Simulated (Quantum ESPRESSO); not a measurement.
Rh: single-point calculation (part 1 of 2)

Rh (Fm-3m, 1 atom in the cell), computed with Kohn-Sham DFT of a periodic cell, rev-vdW-DF2, PseudoDojo 0.4.1 SR PBE standard, no spin polarisation (Quantum ESPRESSO 7.5).

The structure derives from an entry of the Crystallography Open Database. The volume is scaled by 1.04.

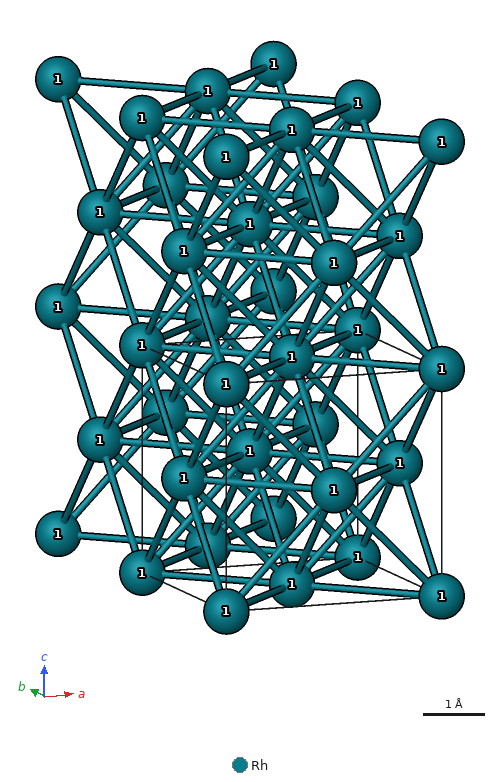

*The input geometry (ball-and-stick view of the cell 4 times as large as that of the calculation, set on its symmetry axes, repeated 1 × 2 × 2, seen slightly off an axis; atoms are numbered from 1 in the order of the input).*

## Input
```
&CONTROL
  calculation = 'scf'
  prefix = 'pwscf'
  outdir = './tmp'
  pseudo_dir = './pseudo'
  tprnfor = .true.
  tstress = .true.
  disk_io = 'nowf'
/
&SYSTEM
  ibrav = 0
  nat = 1
  ntyp = 1
  ecutwfc = 88
  nbnd = 15
  input_dft = 'vdw-df2-b86r'
  occupations = 'smearing'
  smearing = 'fd'
  degauss = 0.00367493
/
&ELECTRONS
  conv_thr = 2d-10
  electron_maxstep = 120
  mixing_beta = 0.5
/
ATOMIC_SPECIES
Rh   102.9055 Rh.upf
CELL_PARAMETERS angstrom
   0.0000000000    1.9228245745    1.9228245745
   1.9228245745    0.0000000000    1.9228245745
   1.9228245745    1.9228245745    0.0000000000
ATOMIC_POSITIONS crystal
Rh     0.0000000000    0.0000000000    0.0000000000
K_POINTS automatic
12 12 12 0 0 0
```

Machine: 1 thread of Intel Xeon @ 2.50GHz (Skylake/Cascade Lake), 16 GiB of memory available, shared host.

Launch command:
```bash
OMP_NUM_THREADS=1 pw.x -in pw.in > pw.out
```

## Output
```
This program is part of the open-source Quantum ESPRESSO suite
     for quantum simulation of materials; please cite
         "P. Giannozzi et al., J. Phys.:Condens. Matter 21 395502 (2009);
         "P. Giannozzi et al., J. Phys.:Condens. Matter 29 465901 (2017);
         "P. Giannozzi et al., J. Chem. Phys. 152 154105 (2020);
          URL
     in publications or presentations arising from this work. More details at

     IMPORTANT: XC functional enforced from input :
     Exchange-correlation= VDW-DF2-B86R
                           (   1   4  26   0   2   0   0)
     Any further DFT definition will be discarded
     Please, verify this is what you really want

     Message from routine setup:
     using ibrav=0 with symmetry is DISCOURAGED, use correct ibrav instead

     G-vector sticks info
     --------------------
     sticks:   dense  smooth     PW     G-vecs:    dense   smooth      PW
     Sum         649     649    199                10777    10777    1893

     Using Slab Decomposition

     bravais-lattice index     =            0
     lattice parameter (alat)  =       5.1387  a.u.
     unit-cell volume          =      95.9501 (a.u.)^3
     number of atoms/cell      =            1
     number of atomic types    =            1
     number of electrons       =        17.00
     number of Kohn-Sham states=           15
     kinetic-energy cutoff     =      88.0000  Ry
     charge density cutoff     =     352.0000  Ry
     scf convergence threshold =      2.0E-10
     mixing beta               =       0.5000
     number of iterations used =            8  plain     mixing
     Exchange-correlation= VDW-DF2-B86R
                           (   1   4  26   0   2   0   0)

     celldm(1)=   5.138703  celldm(2)=   0.000000  celldm(3)=   0.000000
     celldm(4)=   0.000000  celldm(5)=   0.000000  celldm(6)=   0.000000

     crystal axes: (cart. coord. in units of alat)
               a(1) = (   0.000000   0.707107   0.707107 )
               a(2) = (   0.707107   0.000000   0.707107 )
               a(3) = (   0.707107   0.707107   0.000000 )

     reciprocal axes: (cart. coord. in units 2 pi/alat)
               b(1) = ( -0.707107  0.707107  0.707107 )
               b(2) = (  0.707107 -0.707107  0.707107 )
               b(3) = (  0.707107  0.707107 -0.707107 )

     PseudoPot. # 1 for Rh read from file:
     Rh.upf
     Pseudo is Norm-conserving + core correction, Zval = 17.0
     Generated using ONCVPSP code by D. R. Hamann
     Using radial grid of 1568 points,  6 beta functions with:
                l(1) =   0
                l(2) =   0
                l(3) =   1
                l(4) =   1
                l(5) =   2
                l(6) =   2

     atomic species   valence    mass     pseudopotential
     Rh               17.00   102.90550     Rh( 1.00)

     48 Sym. Ops., with inversion, found

   Cartesian axes

     site n.     atom                  positions (alat units)
         1        Rh     tau(   1) = (   0.0000000   0.0000000   0.0000000  )

     number of k points=    72  Fermi-Dirac smearing, width (Ry)=  0.0037
                       cart. coord. in units 2pi/alat
        k(    1) = (   0.0000000   0.0000000   0.0000000), wk =   0.0011574
        k(    2) = (   0.0589256   0.0589256  -0.0589256), wk =   0.0092593
        k(    3) = (   0.1178511   0.1178511  -0.1178511), wk =   0.0092593
        k(    4) = (   0.1767767   0.1767767  -0.1767767), wk =   0.0092593
        k(    5) = (   0.2357023   0.2357023  -0.2357023), wk =   0.0092593
        k(    6) = (   0.2946278   0.2946278  -0.2946278), wk =   0.0092593
        k(    7) = (  -0.3535534  -0.3535534   0.3535534), wk =   0.0046296
        k(    8) = (   0.1178511   0.0000000  -0.0000000), wk =   0.0069444
        k(    9) = (   0.1767767   0.0589256  -0.0589256), wk =   0.0277778
        k(   10) = (   0.2357023   0.1178511  -0.1178511), wk =   0.0277778
        k(   11) = (   0.2946278   0.1767767  -0.1767767), wk =   0.0277778
        k(   12) = (   0.3535534   0.2357023  -0.2357023), wk =   0.0277778
        k(   13) = (  -0.2946278  -0.4124790   0.4124790), wk =   0.0277778
        k(   14) = (  -0.2357023  -0.3535534   0.3535534), wk =   0.0277778
        k(   15) = (  -0.1767767  -0.2946278   0.2946278), wk =   0.0277778
        k(   16) = (  -0.1178511  -0.2357023   0.2357023), wk =   0.0277778
        k(   17) = (  -0.0589256  -0.1767767   0.1767767), wk =   0.0277778
        k(   18) = (  -0.0000000  -0.1178511   0.1178511), wk =   0.0138889
        k(   19) = (   0.2357023   0.0000000  -0.0000000), wk =   0.0069444
        k(   20) = (   0.2946278   0.0589256  -0.0589256), wk =   0.0277778
        k(   21) = (   0.3535534   0.1178511  -0.1178511), wk =   0.0277778
        k(   22) = (   0.4124790   0.1767767  -0.1767767), wk =   0.0277778
        k(   23) = (  -0.2357023  -0.4714045   0.4714045), wk =   0.0277778
        k(   24) = (  -0.1767767  -0.4124790   0.4124790), wk =   0.0277778
        k(   25) = (  -0.1178511  -0.3535534   0.3535534), wk =   0.0277778
        k(   26) = (  -0.0589256  -0.2946278   0.2946278), wk =   0.0277778
        k(   27) = (   0.0000000  -0.2357023   0.2357023), wk =   0.0138889
        k(   28) = (   0.3535534   0.0000000   0.0000000), wk =   0.0069444
        k(   29) = (   0.4124790   0.0589256  -0.0589256), wk =   0.0277778
        k(   30) = (   0.4714045   0.1178511  -0.1178511), wk =   0.0277778
        k(   31) = (  -0.1767767  -0.5303301   0.5303301), wk =   0.0277778
        k(   32) = (  -0.1178511  -0.4714045   0.4714045), wk =   0.0277778
        k(   33) = (  -0.0589256  -0.4124790   0.4124790), wk =   0.0277778
        k(   34) = (   0.0000000  -0.3535534   0.3535534), wk =   0.0138889
        k(   35) = (   0.4714045   0.0000000  -0.0000000), wk =   0.0069444
        k(   36) = (   0.5303301   0.0589256  -0.0589256), wk =   0.0277778
        k(   37) = (  -0.1178511  -0.5892557   0.5892557), wk =   0.0277778
        k(   38) = (  -0.0589256  -0.5303301   0.5303301), wk =   0.0277778
        k(   39) = (  -0.0000000  -0.4714045   0.4714045), wk =   0.0138889
        k(   40) = (   0.5892557   0.0000000  -0.0000000), wk =   0.0069444
        k(   41) = (  -0.0589256  -0.6481812   0.6481812), wk =   0.0277778
        k(   42) = (   0.0000000  -0.5892557   0.5892557), wk =   0.0138889
        k(   43) = (  -0.7071068   0.0000000   0.0000000), wk =   0.0034722
        k(   44) = (   0.2357023   0.1178511   0.0000000), wk =   0.0277778
        k(   45) = (   0.2946278   0.1767767  -0.0589256), wk =   0.0555556
        k(   46) = (   0.3535534   0.2357023  -0.1178511), wk =   0.0555556
        k(   47) = (  -0.2946278  -0.4124790   0.5303301), wk =   0.0555556
        k(   48) = (  -0.2357023  -0.3535534   0.4714045), wk =   0.0277778
        k(   49) = (   0.3535534   0.1178511   0.0000000), wk =   0.0277778
        k(   50) = (   0.4124790   0.1767767  -0.0589256), wk =   0.0555556
        k(   51) = (  -0.2357023  -0.4714045   0.5892557), wk =   0.0555556
        k(   52) = (  -0.1767767  -0.4124790   0.5303301), wk =   0.0555556
        k(   53) = (  -0.1178511  -0.3535534   0.4714045), wk =   0.0555556
        k(   54) = (  -0.0589256  -0.2946278   0.4124790), wk =   0.0555556
        k(   55) = (   0.0000000  -0.2357023   0.3535534), wk =   0.0277778
        k(   56) = (   0.4714045   0.1178511  -0.0000000), wk =   0.0277778
        k(   57) = (  -0.1767767  -0.5303301   0.6481812), wk =   0.0555556
        k(   58) = (  -0.1178511  -0.4714045   0.5892557), wk =   0.0555556
        k(   59) = (  -0.0589256  -0.4124790   0.5303301), wk =   0.0555556
        k(   60) = (   0.0000000  -0.3535534   0.4714045), wk =   0.0277778
        k(   61) = (  -0.1178511  -0.5892557   0.7071068), wk =   0.0277778
        k(   62) = (  -0.0589256  -0.5303301   0.6481812), wk =   0.0555556
        k(   63) = (  -0.0000000  -0.4714045   0.5892557), wk =   0.0277778
        k(   64) = (  -0.7071068   0.1178511  -0.0000000), wk =   0.0138889
        k(   65) = (  -0.2357023  -0.4714045   0.7071068), wk =   0.0277778
        k(   66) = (  -0.1767767  -0.4124790   0.6481812), wk =   0.0555556
        k(   67) = (  -0.1178511  -0.3535534   0.5892557), wk =   0.0277778
        k(   68) = (  -0.1178511  -0.4714045   0.7071068), wk =   0.0277778
        k(   69) = (  -0.0589256  -0.4124790   0.6481812), wk =   0.0555556
        k(   70) = (   0.0000000  -0.3535534   0.5892557), wk =   0.0277778
        k(   71) = (  -0.7071068   0.2357023   0.0000000), wk =   0.0138889
        k(   72) = (  -0.7071068   0.3535534   0.0000000), wk =   0.0069444

     Dense  grid:    10777 G-vectors     FFT dimensions: (  32,  32,  32)

     Initial potential from superposition of free atoms

     starting charge      16.9994, renormalised to      17.0000

     %%%%%%%%%%%%%%%%%%%%%%%%%%%%%%%%%%%%%%%%%%%%%%%%%%%%%%%%%%%%%%%%%%%%%%%%
     %                                                                      %
     % You are using vdW-DF, which was implemented by the Thonhauser group. %
     % Please cite the following two papers that made this development      %
     % possible and the two reviews that describe the various versions:     %
     %                                                                      %
     %   T. Thonhauser et al., PRL 115, 136402 (2015).                      %
     %   T. Thonhauser et al., PRB 76, 125112 (2007).                       %
     %   K. Berland et al., Rep. Prog. Phys. 78, 066501 (2015).             %
     %   D.C. Langreth et al., J. Phys.: Condens. Matter 21, 084203 (2009). %
     %                                                                      %
     % If you are calculating stress with vdW-DF, please also cite:         %
     %                                                                      %
     %   R. Sabatini et al., J. Phys.: Condens. Matter 24, 424209 (2012).   %
     %                                                                      %
     %%%%%%%%%%%%%%%%%%%%%%%%%%%%%%%%%%%%%%%%%%%%%%%%%%%%%%%%%%%%%%%%%%%%%%%%

     %%%%%%%%%%%%%%%%%%%%%%%%%%%%%%%%%%%%%%%%%%%%%%%%%%%%%%%%%%%%%%%%%%%%%%%%
     %                                                                      %
     %  vdW-DF NEWS:                                                        %
     %                                                                      %
     %  * vdW-DF3 is now available. DOI: 10.1021/acs.jctc.0c00471           %
     %    use with input_dft = 'vdW-DF3-opt1' or 'vdW-DF3-opt2'             %
     %                                                                      %
     %  * Unscreened and range-separated hybrid vdW-DF-cx functionals       %
     %    DOI: 10.1063/1.4986522 and 10.1088/1361-648X/ac2ad2               %
     %    use with input_dft = 'vdW-DF-cx0'    and 'vdW-DF-ahcx'            %
     %  * Unscreened and range-separated hybrid vdW-DF2-b86r functionals    %
     %    DOI: 10.1063/1.4986522 and DOI: 10.1103/PhysRevX.12.041003        %
     %    use with input_dft = 'vdW-DF2-br0' and 'vdW-DF2-ahbr'             %
     %                                                                      %
     %%%%%%%%%%%%%%%%%%%%%%%%%%%%%%%%%%%%%%%%%%%%%%%%%%%%%%%%%%%%%%%%%%%%%%%%

     Starting wfcs are   10 randomized atomic wfcs +    5 random wfcs

     Self-consistent Calculation

     iteration #  1     ecut=    88.00 Ry     beta= 0.50
     Davidson diagonalization with overlap
     ethr =  1.00E-02,  avg # of iterations =  4.3

     Threshold (ethr) on eigenvalues was too large:
     Diagonalizing with lowered threshold

     Davidson diagonalization with overlap
     ethr =  7.58E-04,  avg # of iterations =  1.1

     total energy              =    -234.55760484 Ry
     estimated scf accuracy    <       0.12963464 Ry

     iteration #  2     ecut=    88.00 Ry     beta= 0.50
     Davidson diagonalization with overlap
     ethr =  7.63E-04,  avg # of iterations =  2.0

     total energy              =    -234.59138993 Ry
     estimated scf accuracy    <       0.01111309 Ry

     iteration #  3     ecut=    88.00 Ry     beta= 0.50
     Davidson diagonalization with overlap
     ethr =  6.54E-05,  avg # of iterations =  1.8

     total energy              =    -234.59352275 Ry
     estimated scf accuracy    <       0.00052644 Ry

     iteration #  4     ecut=    88.00 Ry     beta= 0.50
     Davidson diagonalization with overlap
     ethr =  3.10E-06,  avg # of iterations =  3.1

     total energy              =    -234.59358512 Ry
     estimated scf accuracy    <       0.00001268 Ry

     iteration #  5     ecut=    88.00 Ry     beta= 0.50
     Davidson diagonalization with overlap
     ethr =  7.46E-08,  avg # of iterations =  1.7

     total energy              =    -234.59358422 Ry
     estimated scf accuracy    <       0.00000297 Ry

     iteration #  6     ecut=    88.00 Ry     beta= 0.50
     Davidson diagonalization with overlap
     ethr =  1.74E-08,  avg # of iterations =  2.0

     total energy              =    -234.59358461 Ry
     estimated scf accuracy    <       0.00000026 Ry

     iteration #  7     ecut=    88.00 Ry     beta= 0.50
     Davidson diagonalization with overlap
     ethr =  1.54E-09,  avg # of iterations =  1.5

     total energy              =    -234.59358464 Ry
     estimated scf accuracy    <       0.00000001 Ry

     iteration #  8     ecut=    88.00 Ry     beta= 0.50
     Davidson diagonalization with overlap
     ethr =  6.85E-11,  avg # of iterations =  2.0

     total energy              =    -234.59358464 Ry
     estimated scf accuracy    <          2.7E-09 Ry

     iteration #  9     ecut=    88.00 Ry     beta= 0.50
     Davidson diagonalization with overlap
     ethr =  1.60E-11,  avg # of iterations =  2.0

     End of self-consistent calculation

          k = 0.0000 0.0000 0.0000 (  1363 PWs)   bands (ev):

   -57.1608 -24.6808 -24.6808 -24.6808  13.9006  18.6390  18.6390  18.6390
    20.6200  20.6200  37.8565  43.0084  43.0084  43.0084  48.6264

          k = 0.0589 0.0589-0.0589 (  1351 PWs)   bands (ev):

   -57.1542 -24.7260 -24.6870 -24.6870  14.1686  18.5292  18.7403  18.7403
    20.5677  20.5677  38.2155  41.6364  43.3805  43.3805  49.7511

          k = 0.1179 0.1179-0.1179 (  1342 PWs)   bands (ev):

   -57.1364 -24.8486 -24.7039 -24.7039  14.8842  18.3353  18.9454  18.9454
    20.5263  20.5263  38.8099  39.3950  44.3989  44.3989  48.2661

          k = 0.1768 0.1768-0.1768 (  1345 PWs)   bands (ev):

   -57.1120 -25.0139 -24.7268 -24.7268  15.6503  18.5372  18.9855  18.9855
    20.7839  20.7839  36.5227  39.2551  45.6016  45.6016  47.3985

          k = 0.2357 0.2357-0.2357 (  1356 PWs)   bands (ev):

   -57.0875 -25.1767 -24.7497 -24.7497  15.8808  18.8167  18.8167  19.7287
    21.3472  21.3472  33.7422  38.4329  44.7314  44.7314  48.0862

          k = 0.2946 0.2946-0.2946 (  1344 PWs)   bands (ev):

   -57.0694 -25.2945 -24.7663 -24.7663  15.7925  18.6391  18.6391  21.4579
    21.8871  21.8871  31.1339  37.6228  43.2160  43.2160  49.2446

          k =-0.3536-0.3536 0.3536 (  1350 PWs)   bands (ev):

   -57.0628 -25.3373 -24.7724 -24.7724  15.7342  18.5694  18.5694  22.1079
    22.1079  22.4281  29.8689  37.3271  42.6412  42.6412  49.7167

          k = 0.1179 0.0000-0.0000 (  1343 PWs)   bands (ev):
```

Cost: the rev-vdW-DF2 single point behind this took 91 s on one thread of Intel Xeon Platinum 8259CL (Skylake/Cascade Lake). The machine was shared, so the time is rough.
